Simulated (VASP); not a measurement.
# NMR shielding calculation, with input and output: CaF2 (part 1 of 2)

CaF2 (3 atoms in the cell), computed with Kohn-Sham DFT of a periodic cell, PBE, VASP PAW PBE potentials, recommended, no spin polarisation (VASP 6.6.1).

The structure derives from an entry of the Crystallography Open Database.

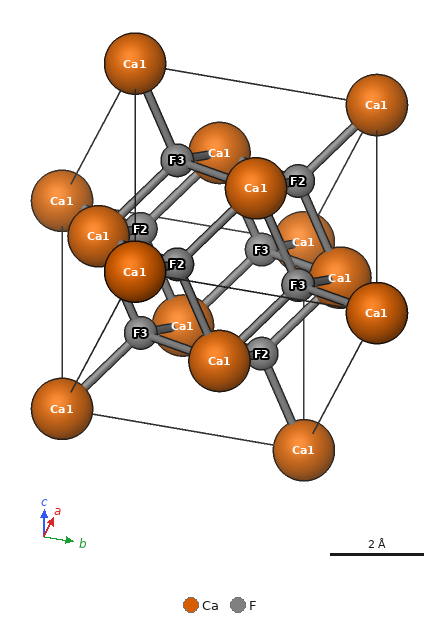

Fig. 1: The structure (ball-and-stick view of the cell 4 times as large as that of the calculation, set on its symmetry axes, seen at an oblique angle; atoms are numbered from 1 in the order of the input). Near neighbours in the crystal (not all of them lie inside the picture): Ca has 8 F at 2.37 Å; F has 4 Ca at 2.37 Å.

**INCAR**
```
  PREC = Accurate
  ENCUT = 520
  EDIFF = 1E-8
  ISMEAR = 0
  SIGMA = 0.02
  LREAL = False
  LASPH = True
  NELM = 100
  ALGO = Fast
  ISIF = 2
  LWAVE = False
  LCHARG = False
  GGA = PE
  LCHIMAG = True
  DQ = 0.001
  ICHIBARE = 1
  LNMR_SYM_RED = True
```

**KPOINTS**
```
Automatic mesh
0
Gamma
  6 6 6
```

**POSCAR**
```
CaF2
1.0
    0.0000000000      2.7310000000      2.7310000000
    2.7310000000      0.0000000000      2.7310000000
    2.7310000000      2.7310000000      0.0000000000
Ca F
1 2
Direct
    0.0000000000      0.0000000000      0.0000000000
    0.7500000000      0.7500000000      0.7500000000
    0.2500000000      0.2500000000      0.2500000000
```

Run on 1 thread of Intel Xeon @ 2.50GHz (Skylake/Cascade Lake), 64 GiB of memory available, shared host.

Launch command:
```bash
cat potpaw_PBE.64/Ca_sv/POTCAR potpaw_PBE.64/F/POTCAR > POTCAR
mpirun -np 1 vasp_std > vasp.out
```

**OSZICAR**
```
N       E                     dE             d eps       ncg     rms          rms(c)
DAV:   1     0.224095094347E+03    0.22410E+03   -0.13994E+04   512   0.152E+03
DAV:   2    -0.887952985031E+01   -0.23297E+03   -0.22866E+03   640   0.387E+02
DAV:   3    -0.183137876311E+02   -0.94343E+01   -0.94279E+01   592   0.898E+01
DAV:   4    -0.186310238250E+02   -0.31724E+00   -0.31712E+00   880   0.130E+01
DAV:   5    -0.186328883795E+02   -0.18646E-02   -0.18645E-02   592   0.101E+00    0.801E+00
RMM:   6    -0.172655656557E+02    0.13673E+01   -0.59953E+00   584   0.166E+01    0.297E+00
RMM:   7    -0.173013788925E+02   -0.35813E-01   -0.52102E-01   645   0.472E+00    0.186E+00
RMM:   8    -0.173211517568E+02   -0.19773E-01   -0.12928E-01   621   0.358E+00    0.390E-01
RMM:   9    -0.173239695775E+02   -0.28178E-02   -0.49977E-02   691   0.123E+00    0.202E-01
RMM:  10    -0.173260158251E+02   -0.20462E-02   -0.19425E-02   765   0.576E-01    0.213E-01
[... 230 further cycles ...]
DAV:   4    -0.579098945213E+03   -0.25562E-08   -0.26200E-08   624   0.949E-04
       N       E                     dE             d eps       ncg     rms
RMM:   1    -0.746200635160E+02   -0.74620E+02   -0.12624E+02   682   0.115E+02
RMM:   2    -0.769875889081E+02   -0.23675E+01   -0.85542E+00   958   0.137E+01
RMM:   3    -0.771710485914E+02   -0.18346E+00   -0.54205E-01   964   0.321E+00
RMM:   4    -0.771830458955E+02   -0.11997E-01   -0.48522E-02   992   0.779E-01
RMM:   5    -0.771836691832E+02   -0.62329E-03   -0.17329E-03  1005   0.161E-01
RMM:   6    -0.771837035654E+02   -0.34382E-04   -0.14983E-04  1013   0.352E-02
RMM:   7    -0.771837056105E+02   -0.20451E-05   -0.55545E-06   906   0.682E-03
RMM:   8    -0.771837057336E+02   -0.12312E-06   -0.49879E-07   767   0.161E-03
RMM:   9    -0.771837057424E+02   -0.88367E-08   -0.29854E-08   530   0.440E-04
       N       E                     dE             d eps       ncg     rms
RLQ:   1    -0.201530882084E+01   -0.20153E+01   -0.18029E+01   749   0.312E+01
RLQ:   2    -0.205788470564E+01   -0.42576E-01   -0.10136E-01   814   0.147E+00
RLQ:   3    -0.206052974177E+01   -0.26450E-02   -0.75945E-03   823   0.251E-01
RLQ:   4    -0.206068480541E+01   -0.15506E-03   -0.42133E-04   832   0.511E-02
RLQ:   5    -0.206069363517E+01   -0.88298E-05   -0.24538E-05   713   0.111E-02
RLQ:   6    -0.206069413100E+01   -0.49583E-06   -0.16263E-06   565   0.246E-03
RLQ:   7    -0.206069416112E+01   -0.30116E-07   -0.95908E-08   442   0.651E-04
RLQ:   8    -0.206069416248E+01   -0.13618E-08   -0.28778E-09   340   0.227E-04
```

**Parts of OUTCAR**
```
PREC = Accurate
   ENCUT = 520
   EDIFF = 1E-8
   ISMEAR = 0
   LREAL = False
   LASPH = True
   NELM = 100
   ISIF = 2
   GGA = PE

 ion  position               nearest neighbor table
   1  0.000  0.000  0.000-   2 2.37   2 2.37   2 2.37   2 2.37   3 2.37   3 2.37   3 2.37   3 2.37

   2  0.750  0.750  0.750-   1 2.37   1 2.37   1 2.37   1 2.37
   3  0.250  0.250  0.250-   1 2.37   1 2.37   1 2.37   1 2.37

  LATTYP: Found a face centered cubic cell.
 ALAT       =     5.4620000000

  Lattice vectors:

 A1 = (   0.0000000000,   2.7310000000,   2.7310000000)
 A2 = (   2.7310000000,   0.0000000000,   2.7310000000)
 A3 = (   2.7310000000,   2.7310000000,   0.0000000000)

Analysis of symmetry for initial positions (statically):
=====================================================================
 Subroutine PRICEL returns:
 Original cell was already a primitive cell.

 Routine SETGRP: Setting up the symmetry group for a
 face centered cubic supercell.

 Subroutine GETGRP returns: Found 48 space group operations
 (whereof 48 operations were pure point group operations)
 out of a pool of 48 trial point group operations.

The static configuration has the point symmetry O_h .

Analysis of symmetry for dynamics (positions and initial velocities):
=====================================================================
 Subroutine PRICEL returns:
 Original cell was already a primitive cell.

 Routine SETGRP: Setting up the symmetry group for a
 face centered cubic supercell.

 Subroutine GETGRP returns: Found 48 space group operations
 (whereof 48 operations were pure point group operations)
 out of a pool of 48 trial point group operations.

The dynamic configuration has the point symmetry O_h .

 Subroutine INISYM returns: Found 48 space group operations
 (whereof 48 operations are pure point group operations),
 and found     1 'primitive' translations

----------------------------------------------------------------------------------------

                                     Primitive cell

  volume of cell :      40.7376

  direct lattice vectors                    reciprocal lattice vectors
     0.000000000  2.731000000  2.731000000    -0.183083120  0.183083120  0.183083120
     2.731000000  0.000000000  2.731000000     0.183083120 -0.183083120  0.183083120
     2.731000000  2.731000000  0.000000000     0.183083120  0.183083120 -0.183083120

  length of vectors
     3.862217239  3.862217239  3.862217239     0.317109265  0.317109265  0.317109265

  position of ions in fractional coordinates (direct lattice)
     0.000000000  0.000000000  0.000000000
     0.750000000  0.750000000  0.750000000
     0.250000000  0.250000000  0.250000000

  ion indices of the primitive-cell ions
   primitive index   ion index
                 1           1
                 2           2
                 3           3

----------------------------------------------------------------------------------------

 KPOINTS: Automatic mesh

Automatic generation of k-mesh.
 Grid dimensions read from file:
 generate k-points for:    6    6    6

 Generating k-lattice:

  Cartesian coordinates                     Fractional coordinates (reciprocal lattice)
    -0.030513853  0.030513853  0.030513853     0.166666667  0.000000000  0.000000000
     0.030513853 -0.030513853  0.030513853     0.000000000  0.166666667  0.000000000
     0.030513853  0.030513853 -0.030513853     0.000000000  0.000000000  0.166666667

  Length of vectors
     0.052851544  0.052851544  0.052851544

  Shift w.r.t. Gamma in fractional coordinates (k-lattice)
     0.000000000  0.000000000  0.000000000

 Subroutine IBZKPT returns following result:
 ===========================================

 Found     16 irreducible k-points:

 Following reciprocal coordinates:
            Coordinates               Weight
  0.000000  0.000000  0.000000      1.000000
  0.166667  0.000000  0.000000      8.000000
  0.333333  0.000000  0.000000      8.000000
  0.500000  0.000000  0.000000      4.000000
  0.166667  0.166667  0.000000      6.000000
  0.333333  0.166667  0.000000     24.000000
  0.500000  0.166667  0.000000     24.000000
 -0.333333  0.166667  0.000000     24.000000
 -0.166667  0.166667  0.000000     12.000000
  0.333333  0.333333  0.000000      6.000000
  0.500000  0.333333  0.000000     24.000000
 -0.333333  0.333333  0.000000     12.000000
  0.500000  0.500000  0.000000      3.000000
  0.500000  0.333333  0.166667     24.000000
 -0.333333  0.333333  0.166667     24.000000
 -0.333333  0.500000  0.166667     12.000000
   k-points           NKPTS =     16   k-points in BZ     NKDIM =     16   number of bands    NBANDS=     16
   number of dos      NEDOS =    301   number of ions     NIONS =      3
   total plane-waves  NPLWV =  27000
   dimension x,y,z NGX =    30 NGY =   30 NGZ =   30
   dimension x,y,z NGXF=    60 NGYF=   60 NGZF=   60
   ions per type =               1   2
   NGX,Y,Z   is equivalent  to a cutoff of  12.91, 12.91, 12.91 a.u.
   NGXF,Y,Z  is equivalent  to a cutoff of  25.83, 25.83, 25.83 a.u.
 SYSTEM =  unknown system
   PREC   = accura    normal or accurate (medium, high low for compatibility)
   ISTART =      0    job   : 0-new  1-cont  2-samecut
   ICHARG =      2    charge: 1-file 2-atom 10-const
   ISPIN  =      1    spin polarized calculation?
   LNONCOLLINEAR =      F non collinear calculations
   LSORBIT =      F    spin-orbit coupling
   LASPH  =      T    aspherical Exc in radial PAW
   ENCUT  =  520.0 eV  38.22 Ry    6.18 a.u.   7.18  7.18  7.18*2*pi/ulx,y,z
   NELM   =    100;   NELMIN=  2; NELMDL= -5     # of ELM steps
   EDIFF  = 0.1E-07   stopping-criterion for ELM
   LREAL  =      F    real-space projection
   EDIFFG = 0.1E-06   stopping-criterion for IOM
   NSW    =      0    number of steps for IOM
   IBRION =     -1    ionic relax: 0-MD 1-quasi-New 2-CG
   NFREE  =      0    steps in history (QN), initial steepest desc. (CG)
   ISIF   =      2    stress and relaxation
   ISYM   =      2    0-nonsym 1-usesym 2-fastsym
   POTIM  = 0.5000    time-step for ionic-motion
   TEBEG  =    0.0;   TEEND  =   0.0 temperature during run
   PSTRESS=    0.0 pullay stress
   NELECT =      24.0000    total number of electrons
   NUPDOWN=      -1.0000    fix difference up-down
   EMIN   =  10.00;   EMAX   =-10.00  energy-range for DOS
   EFERMI =   0.00;   METHOD = LEGACY
   ISMEAR =     0;   SIGMA  =   0.02  broadening in eV -4-tet -1-fermi 0-gaus
   EFERMI_NEDOS =   21; number of points for ismear=-14 and -15
   IALGO  =     68    algorithm
   IMIX   =      4    mixing-type and parameters
     AMIX     =   0.40;   BMIX     =  1.00
     AMIX_MAG =   1.60;   BMIX_MAG =  1.00
  volume/ion in A,a.u.               =      13.58        91.64
  Fermi-wavevector in a.u.,A,eV,Ry     =   1.372398  2.593457 25.626266  1.883477
  Thomas-Fermi vector in A             =   2.498009
   LORBIT       =      0    0 simple, 1 ext, 2 COOP (PROOUT), +10 PAW based schemes
   GGA     = PE    functional components
   LHFCALC =     F    Hartree Fock is set to
   AEXX    =    0.0000 exact exchange contribution
   IVDW    =     0    specifies the selected vdW correction
   LEPSILON=     F    determine dielectric tensor
   LRPA    =     F    only Hartree local field effects (RPA)
 non-spin polarized calculation
 RMM-DIIS sequential band-by-band and
 Gauss-broadening in eV      SIGMA  =   0.02
  energy-cutoff  :      520.00
  volume of cell :       40.74
 maximum number of plane-waves:      1113
 NGX is ok and might be reduce to    30
   NGX = 15   NGY = 15   NGZ = 15

 number of electron      23.9999987 magnetization

 Free energy of the ion-electron system (eV)
  ---------------------------------------------------
  ext. energy  EPLUGINS =         0.00000000
  ---------------------------------------------------
  free energy    TOTEN  =       -17.32883836 eV

  energy without entropy =      -17.32883836  energy(sigma->0) =      -17.32883836

 E-fermi :  -0.8501     XC(G=0):  -9.6314     alpha+bet :-10.5120
```
